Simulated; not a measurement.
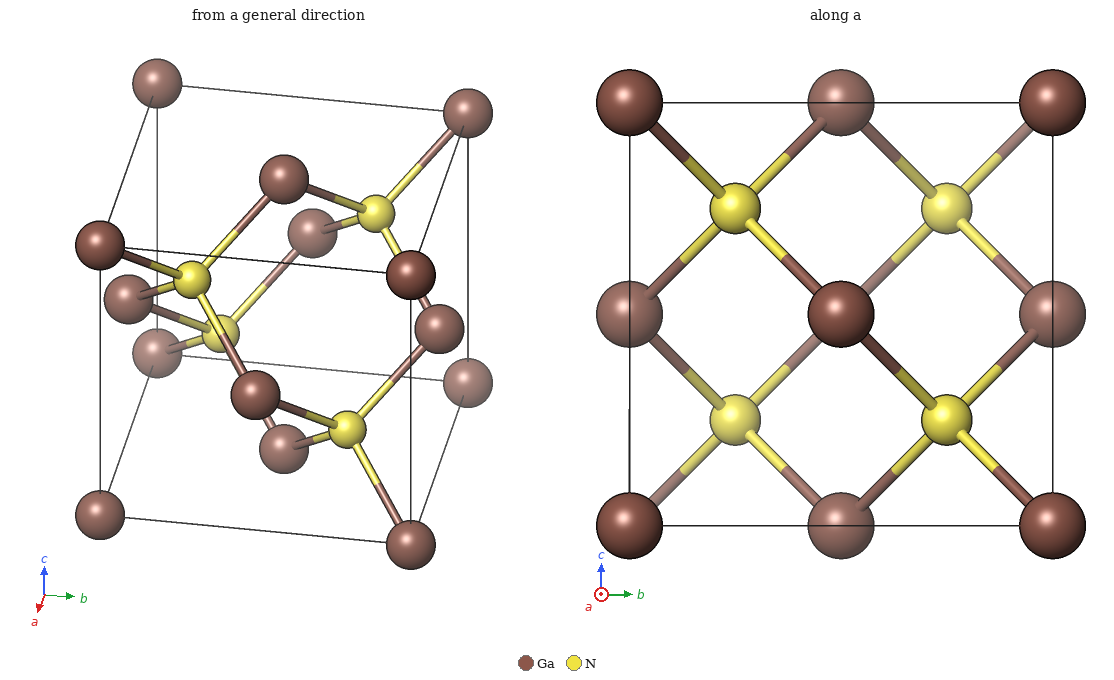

The crystal in a ball-and-stick representation, seen from a general direction and along the a axis. The wireframe shows the conventional unit cell.

Pairs joined by sticks: Ga–N up to 2.44 Å (cut-off distances).

What ratio of elements does the structure have?

Answer. GaN. The cell holds 4 Ga, 4 N, counting shared atoms by their share.

State the lattice type.

Answer. Face-centred cubic.

Which of the 230 space groups is it?

Answer. F-43m (No. 216), with Ga on 4a and N on 4c.

Describe the environment of the N atoms.

Answer. Each N has four Ga in a tetrahedral arrangement.

How do the bonded atoms link up through the crystal?

Answer. The bonds build a three-dimensional framework.

Origin of the cell: a structure listed in the Materials Project. The cell was then strained or its atoms displaced on purpose. An electronic-structure calculation with the program was run on it.

Time and hardware: the PBE phonon run behind this took 60 s of wall time on one thread of Arm Neoverse V1, with a peak memory of 0.52 GiB. The host was shared, so the time is rough. The program was a development build.
